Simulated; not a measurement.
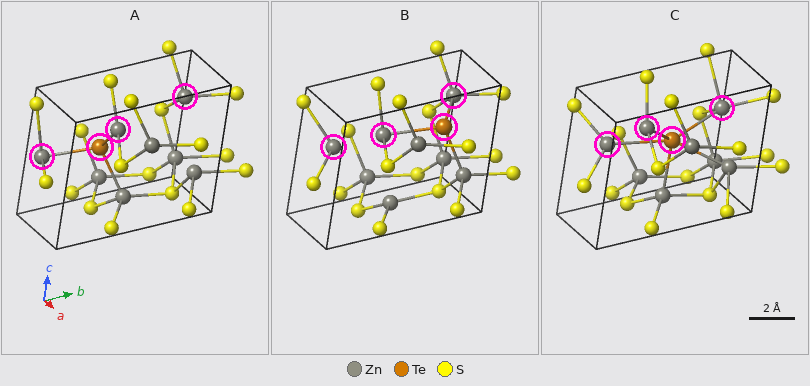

3 geometries from a converged minimum-energy path of a defect cell of composition Zn8TeS6 (15 atoms in the cell), shuffled. The picture is a ball-and-stick view of the reduced simulation cell (origin moved), seen slightly off an axis. The atoms that move most are ringed. Lengths and directions refer to the drawn axes. Bonds to atoms that aren't drawn are left out.

These are results of DFT PBE, scalar-relativistic, plane waves, PAW, not measurements. Run with plane-wave cutoff 420 eV; k-point mesh 2 × 2 × 2; Gaussian smearing 0.02 eV; 5 movable images; climbing image.

Which frame is the top of the path?

C. In order along the path, whose images run from 0 to 6: B (image 0, 0.00 eV), C (image 3, +1.18 eV), A (image 5, +0.55 eV). The Te atom travels furthest, 3.85 Å from end to end, along −b, on a path that bends up to 0.65 Å away from the straight line. At the highest image its nearest neighbour (Zn) is 2.57 Å away, against 2.54 Å at the start, and the surrounding atoms stand up to 1.28 Å off the mean of their end positions.

Limits of the set-up: the periodic images lie only 7.7 Å apart, so the values are limited by the cell's size.

The run took 11 min on 4 threads of Arm Neoverse V2 (shared host), peak memory 2 GiB.
